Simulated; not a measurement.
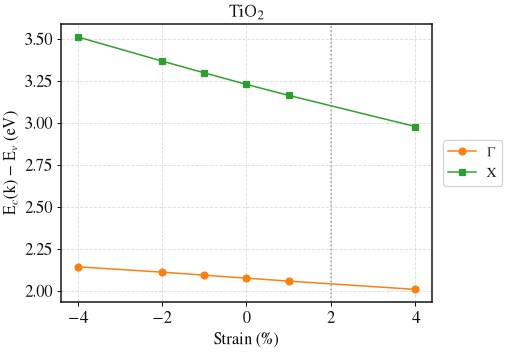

Lowest conduction level at each named k point, counted from the valence-band top at X. One run is left out (dotted line).

System: TiO2, space group C2/c (No. 15), 6 atoms in the primitive cell; unstrained, a = 3.83 Å, b = 3.83 Å, c = 5.47 Å, α = 109.89°, β = 109.89°, γ = 90.01°. The cell is strained along z by the value listed, with the other lengths fixed. The atoms keep their fractional positions. Method: PBE, built-in PAW, no spin polarisation, no spin-orbit coupling, 6×6×5 k mesh, 420 eV cutoff, Fermi-Dirac smearing of 0.05 eV.

```
strain  Γ (eV)  X (eV)  gap on the mesh (eV)
  −4 %    2.14    3.51                  2.14
  −2 %    2.11    3.37                  2.11
  −1 %    2.09    3.30                  2.09
   0 %    2.07    3.23                  2.07
  +1 %    2.06    3.16                  2.06
  +4 %    2.01    2.98                  2.01
```

**Estimate the values at +2 %.**

Fits through the other points give 2.04 eV at Γ and 3.10 eV at X (straight lines). The run itself gives 2.04 and 3.10 eV, within 0.01 eV of the estimates.

LDA, GGA and most meta-GGA functionals understate gaps. The cell is a database's computed one. A mesh with an odd division misses points of the zone boundary, where a smaller gap can lie.

Time and hardware: 7 timed runs behind this (PBE single point; inputs of 6 atoms) needed 4.6 to 7.9 s of wall time each (median 5.5 s), on 2 threads of Arm Neoverse N1. Launch command: `dft run input.yaml --threads 2 --pin off --max-ram 5632MiB --backend cpu --events-out ev --progress --plain --runs-dir out`. The hosts were shared, so the times are rough. The program was a development build.
